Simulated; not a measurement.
**A series of single points on Al2Cu**

System: Al2Cu (6 atoms in the cell).
Method: DFT PBE, scalar-relativistic, plane waves, PAW, PAW set soft_1, no spin polarisation.

The 5 runs differ only in the geometry, by a strain of the cell at fixed fractional positions. Against run 3, the strain is εxx = η, εyy = η and εzz = −0.5 η. The structure derives from an entry of the Crystallography Open Database.

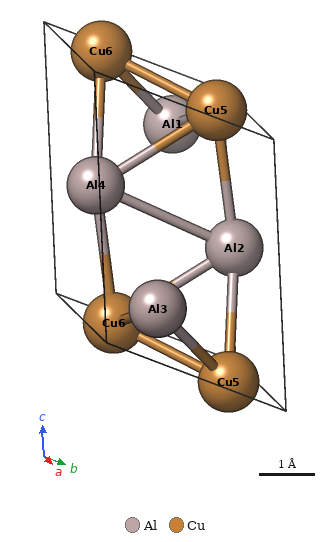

Figure 1. The structure of run 3 (ball-and-stick view of the cell of the calculation, seen slightly off an axis; atoms are numbered from 1 in the order of the input).

### Input of run 3
```yaml
crystal:
  lattice:
    - [-3.0564, 3.0564, 2.4412820339]
    - [3.0564, -3.0564, 2.4412820339]
    - [3.0564, 3.0564, -2.4412820339]
  atoms:
    - { symbol: Al, position: [0.1587211657, 0.6587211657, 0.8174423314] }
    - { symbol: Al, position: [0.6587211657, 0.8412788343, 0.5] }
    - { symbol: Al, position: [0.8412788343, 0.3412788343, 0.1825576686] }
    - { symbol: Al, position: [0.3412788343, 0.1587211657, 0.5] }
    - { symbol: Cu, position: [0.75, 0.75, 0.0] }
    - { symbol: Cu, position: [0.25, 0.25, 0.0] }
basis:
  ecutwfc: 520.0
kpoints:
  mp_grid: { grid: [10, 10, 10] }
hamiltonian:
  xc: pbe
  pseudopotentials: { kind: paw, paw: { folder: soft_1 } }
scf:
  occupations: { method: gaussian, width: 0.15 }
output:
  forces: true
  stress: true
  eigenvalues: true
```

Command:
```bash
dft run input.yaml --threads 4 --pin off --max-ram 8192MiB --backend cpu --events-out ev --progress --plain --runs-dir out
```

Run 2 differs from it as follows:
```diff
-    - [-3.0564, 3.0564, 2.4412820339]
-    - [3.0564, -3.0564, 2.4412820339]
-    - [3.0564, 3.0564, -2.4412820339]
+    - [-2.93535, 2.93535, 2.4901]
+    - [2.93535, -2.93535, 2.4901]
+    - [2.93535, 2.93535, -2.4901]
```

### Results, with one run withheld

```tsv
run	strain parameter η (%)	free energy per atom, from the lowest run given (meV)	pressure (GPa)
1	−5.9399	51.75	9.33
2	−3.9605	?	?
3	0.0000	0.00	−1.88
4	1.9812	14.52	−4.28
5	3.9606	42.06	−6.14
```

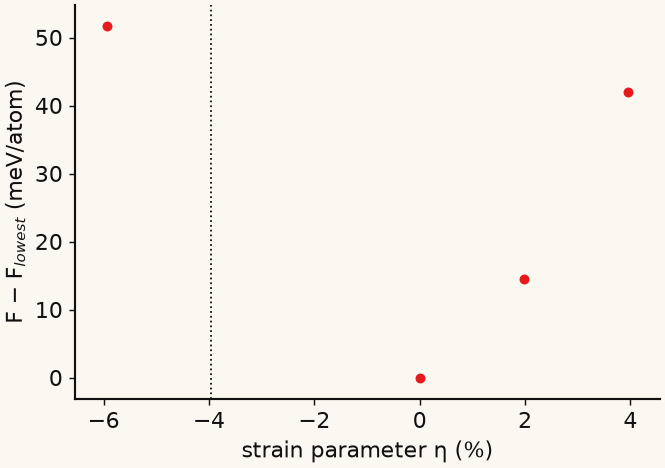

Figure 2. Free energy per atom of the runs given; the dotted line marks run 2.

What should run 2 give?

A quadratic polynomial in the coordinate, fitted to the 4 runs given, misses them by at most 0.71 meV per atom. With x = η − 0.0005, it reads F = 0.47279 + 2.8944 x + 1.939 x² (meV per atom). At run 2 it gives 19.43 meV per atom, and the run itself gives 16.64. The fit has its minimum at η = −0.7459 %.

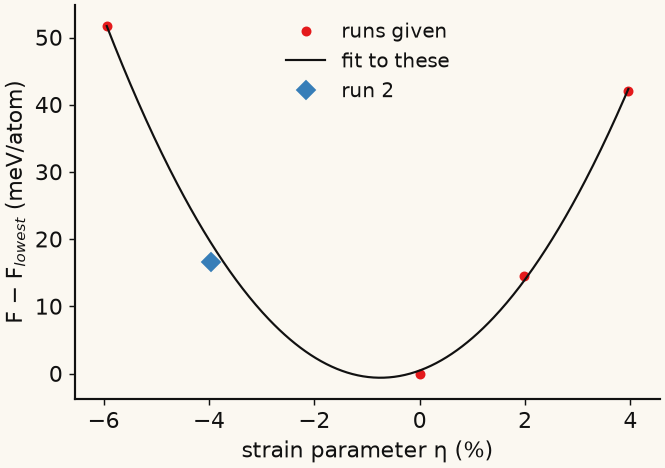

Figure 3. The fit and the withheld run.

### Output, shortened to warnings, some set-up lines, iterations and results (run 2)
```
Basis set: ecut = 520 eV, 2273 PW (Γ), exchange–correlation on 80×80×80 points (8 copies of the dense FFT grid, shifted against one another)
Symmetry: 16 space group operations
k-points: 102 of 1000
Initial density: superposition of atomic densities (chi_scale 0.1, normalization cell, long waves kept (reshape's long-wave potential 0.00 eV rms))
[...]
SCF iter   1: F=—  HF=-15408.830894 eV  |F-HF|=—  |Δ(HF+E_count)|=         —  Δρ=3.66e-1  dr2=8.55e1  ethr=3.10e-3  ⟨swp⟩=7.8  Hψ=15408  notcnv=0
SCF iter   2: F=—  HF=-15402.706759 eV  |F-HF|=—  |Δ(HF+E_count)|=    6.12e0  Δρ=1.13e-1  dr2=1.04e1  ethr=3.10e-3  ⟨swp⟩=2.9  Hψ=7258  notcnv=0  defer=112
SCF iter   3: F=—  HF=-15401.606515 eV  |F-HF|=—  |Δ(HF+E_count)|=    1.10e0  Δρ=5.57e-2  dr2=2.87e0  ethr=3.10e-3  ⟨swp⟩=2.1  Hψ=4442  notcnv=0  defer=114
SCF iter   4: F=—  HF=-15401.303732 eV  |F-HF|=—  |Δ(HF+E_count)|=   3.03e-1  Δρ=1.61e-2  dr2=3.60e-1  ethr=3.10e-3  ⟨swp⟩=2.0  Hψ=4606  notcnv=0  defer=114
SCF iter   5: F=—  HF=-15401.256957 eV  |F-HF|=—  |Δ(HF+E_count)|=   4.68e-2  Δρ=1.59e-3  dr2=1.40e-3  ethr=7.20e-4  ⟨swp⟩=2.0  Hψ=5468  notcnv=0  defer=117
SCF iter   6: F=—  HF=-15401.259903 eV  |F-HF|=—  |Δ(HF+E_count)|=   2.95e-3  Δρ=6.32e-4  dr2=6.94e-4  ethr=2.80e-6  ⟨swp⟩=2.0  Hψ=5610  notcnv=0  defer=117
SCF iter   7: F=—  HF=-15401.259707 eV  |F-HF|=—  |Δ(HF+E_count)|=   1.96e-4  Δρ=1.38e-4  dr2=2.00e-5  ethr=1.39e-6  ⟨swp⟩=2.0  Hψ=4734  notcnv=0  defer=117
SCF iter   8: F=—  HF=-15401.259692 eV  |F-HF|=—  |Δ(HF+E_count)|=   1.58e-5  Δρ=2.23e-5  dr2=3.78e-7  ethr=4.00e-8  ⟨swp⟩=2.2  Hψ=5477  notcnv=0  defer=117
SCF iter   9: F=-15401.259690 eV  HF=-15401.259690 eV  |F-HF|=1.26e-8  |Δ(HF+E_count)|=   1.20e-6  Δρ=6.80e-6  dr2=2.84e-8  ethr=2.00e-10  ⟨swp⟩=10.0  Hψ=16316  notcnv=0
SCF 1 converged in 9 iterations: F = -15401.259690 eV  dr2 = 2.84e-8
SCF converged after 9 iterations
Free energy (F): -15401.259690 eV
Harris-Foulkes:  -15401.259690 eV  (|F-HF|=1.26e-8)
Internal energy: -15401.239081 eV  (E = F + TS)
E sigma→0 (E₀):  -15401.249386 eV
Entropy (-TS):   -0.020609 eV (-3.435 meV/atom)
Fermi energy:    10.764908 eV
--- Per-component energies (eV) ---
  E_band       = -916.914696
  E_kinetic    = 620.000570
  E_local      = -13099.770371  (includes V_loc(G=0)·N_el)
  E_nonlocal   = 1806.868928
  E_hartree    = 5769.318321
  E_xc         = -292.725987
  E_vxc        = -300.187171  (∫ρ·V_xc dr)
  E_paw        = -5499.542527  (= ΣΔE_a)
  E_vpaw       = -1482.486312  (= ΣTr[D̂ρ^β])
  E_aug_tail   = 0.000724  (compensation charges beyond the density's cutoff)
  E_ewald      = -4705.388738
  E_smearing   = -0.020609  (= −TS)
  E_closure    = -0.000000  (closes the sum)
  Σ components = -15401.259690   (vs F -15401.259690, Δ=0.00e0)
--- Forces (eV/Å), atoms counted from 1 ---
  atom   1  Al     0.09270017     0.09270017     0.00000000
  atom   2  Al    -0.09270017     0.09270017     0.00000000
  atom   3  Al    -0.09270017    -0.09270017     0.00000000
  atom   4  Al     0.09270017    -0.09270017     0.00000000
  atom   5  Cu     0.00000000     0.00000000     0.00000000
  atom   6  Cu     0.00000000     0.00000000     0.00000000
  max |Σ_I F_I| component: 4.86e-17 eV/Å
--- Stress (GPa, compression-positive) ---
        7.090074      -0.000000       0.000000
       -0.000000       7.090074       0.000000
       -0.000000      -0.000000       0.259846
  P = ⅓ Tr σ = 4.8133 GPa (48.133 kbar)
```

Timing: 5 timed runs behind this (PBE single point; inputs of 6 atoms) took 3.6 to 4.2 s of wall time each (median 3.9 s), on 4 threads of Intel Xeon 6975P-C (Granite Rapids). The hosts were shared with other jobs. The program was a development build.
